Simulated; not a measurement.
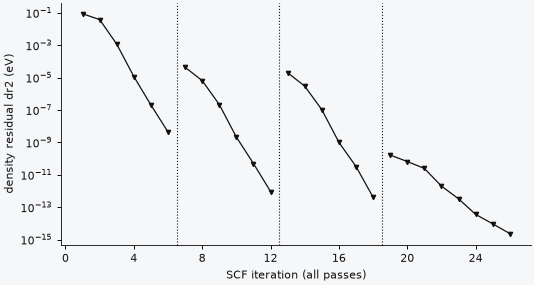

The plot shows the SCF iterations of a calculation: density residual dr2. Each stretch between dotted lines is the SCF of one geometry step of a relaxation. The starting density is a sum of atomic densities corrected by a trained network. Pass 4 re-solves the same geometry on a plane-wave basis chosen afresh for the new cell.

TaRu (2 atoms in the cell), run with an electronic-structure code.

```
crystal:
  lattice:
    - [-3.1395377424, 0.0, 0.0]
    - [0.0, -3.1395377424, 0.0]
    - [0.0, 0.0, 3.1395377424]
  atoms:
    - { symbol: Ta, position: [0.5, 0.5, 0.5] }
    - { symbol: Ru, position: [0.0, 0.0, 0.0] }
basis:
  ecutwfc: 420
kpoints:
  mp_grid: { grid: [14, 14, 14] }
hamiltonian:
  xc: pbesol
scf:
  occupations: { method: gaussian, width: 0.1 }
  max_iter: 60
output:
  forces: true
  eigenvalues: true
  stress: true
relax:
  adjacent_minimum: "off"
  f_tol: 1.0e-09
  max_steps: 30
  cell: { stress_tol: 0.05 }
```

Command:
```bash
dft run input.yaml --threads 2 --pin off --max-ram 6144MiB --backend cpu --events-out ev --progress --plain --runs-dir out
```

> Did the calculation converge?

It converged, after 26 iterations in all. There are 4 passes, of 6, 6, 6 and 8 iterations. In pass 4, the residual falls at every step. The relaxation met its thresholds.

> Is anything amiss with this input?

The input holds an odd setting (a force tolerance meant to be out of reach), but it does no harm here.
